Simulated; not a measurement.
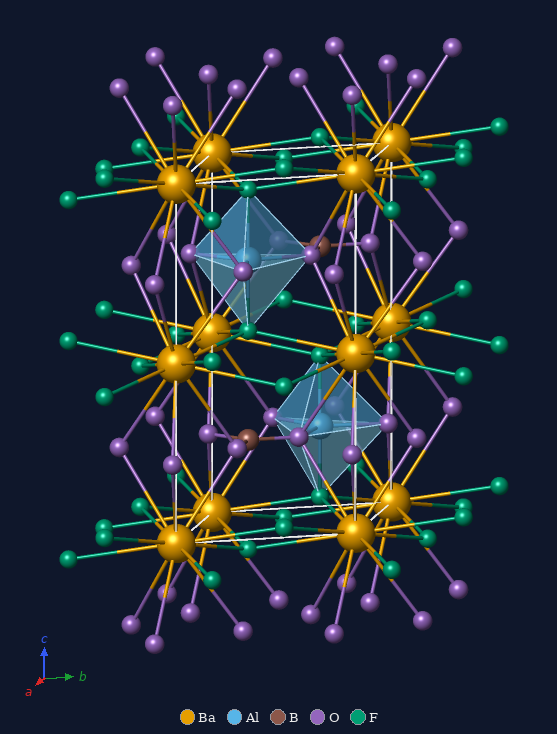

Structure drawing (polyhedral), viewed slightly off an axis. Thin lines show the conventional unit cell, with boundary atoms drawn in all their periodic places. A few atoms beyond the faces are included.

BaAlBO$_{3}$F$_{2}$, space group P-62c (No. 190), a = 4.887 Å, b = 4.887 Å, c = 9.372 Å, α = 90.00°, β = 90.00°, γ = 120.00°. Origin of the cell: a structure listed in the Materials Project. Earlier steps of the study may have refined or changed the cell and positions. A calculation with the program used it as input.

This one geometry was computed with an electronic-structure code (DFT, plane waves, PAW) at five levels of theory: r2SCAN, HSE06, PBE, PBE0 and PBE with spin-orbit coupling. It was relaxed beforehand with r2SCAN.

Question: Which level gives the highest pressure at this volume, and what does that say about its equilibrium volume?

Answer: Highest: PBE (4.1 GPa) and PBE with spin-orbit coupling (4.1 GPa), which points to the largest equilibrium volume. Lowest, with the smallest volume: r2SCAN (0.0 GPa), HSE06 (0.2 GPa) and PBE0 (0.1 GPa). Levels within 0.5 GPa of each other can't be told apart.

Question: How does the band gap change with the level of theory?

Answer: PBE with spin-orbit coupling: a gap of 6.42 eV, indirect; PBE: a gap of 6.43 eV, indirect; r2SCAN: a gap of 7.20 eV, indirect; HSE06: a gap of 8.30 eV, indirect; PBE0: a gap of 9.05 eV, indirect.

Question: Collect the results in a table.

Answer:
| level | cutoff (eV) | k-mesh of the run's cell | gap (eV) | pressure (GPa) |
| --- | --- | --- | --- | --- |
| r2SCAN | 500 | 6×6×4 | 7.20 | 0.0 |
| HSE06 | 420 | 6×6×2 | 8.30 | 0.2 |
| PBE | 420 | 6×6×4 | 6.43 | 4.1 |
| PBE0 | 420 | 6×6×2 | 9.05 | 0.1 |
| PBE with spin-orbit coupling | 420 | 6×6×4 | 6.42 | 4.1 |

Gaps are taken on the k-mesh, the band path or extra points of each run.

Cost: 5 timed runs behind this (inputs of 16 atoms) took 6.8 s to 3.3 min of wall time each (median 25 s), on one NVIDIA H100 GPU, with 2 threads of AMD EPYC 7R13 (Zen 3). For example: PBE band structure, 6.8 s; r2SCAN single point, 9.1 s; HSE06 single point, 2.4 min; PBE0 single point, 3.3 min. Each time covers all that its run computed. The hosts were shared, so the times are rough. The program was a development build.
